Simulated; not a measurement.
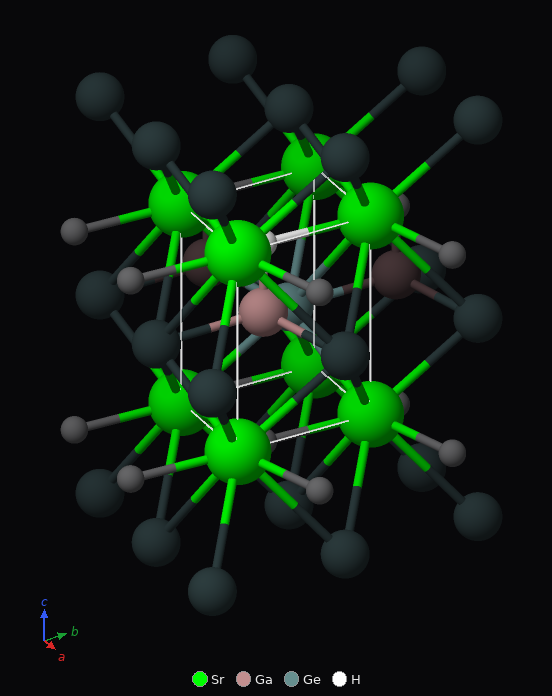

Figure: ball-and-stick view slightly off an axis. The edges of the conventional unit cell are marked. Bonded atoms from the next cells complete the picture, in fainter colours.

Lattice: a = 4.22 Å, b = 4.22 Å, c = 4.47 Å, α = 90.00°, β = 90.00°, γ = 120.00°.

What ratio of elements does the structure have?

SrGaGeH. The cell holds 1 Sr, 1 Ga, 1 Ge, 1 H, counting shared atoms by their share.

What is the Hermann-Mauguin symbol of the space group?

P3m1 (No. 156), with Sr on 1a, Ga on 1c, Ge on 1b and H on 1c.

Which atoms are bonded to Ga?

Three Ge and one H in a distorted tetrahedral arrangement (about 2.5 Å to Ge, 1.6 Å to H).

How many neighbours does Ge have, and of what kind?

Six Sr and three Ga (about 3.1 to 3.5 Å to Sr, 2.5 Å to Ga).

Describe the bonded network.

With all bonds counted the structure is a three-dimensional framework. Leaving out the bonds to Sr, what remains is GaGeH layers parallel to (001).

The model was built from a structure as deposited in the Crystallography Open Database. The cell was then strained or its atoms displaced on purpose. A calculation with the program used it as input.

At this level of theory the cell isn't at rest (compressed, at 8 GPa and force components up to 1.5 eV/Å), so its distances can differ from those at equilibrium, the more so the softer the solid.

Time and hardware: the PBE single point behind this (4 atoms in its input) took 9.8 s on one thread (processor not recorded). The command was `dft run input.yaml --threads 1 --pin off --max-ram 1228MiB --backend cpu --events-out ev --progress --plain --runs-dir out`. The program was a development build.
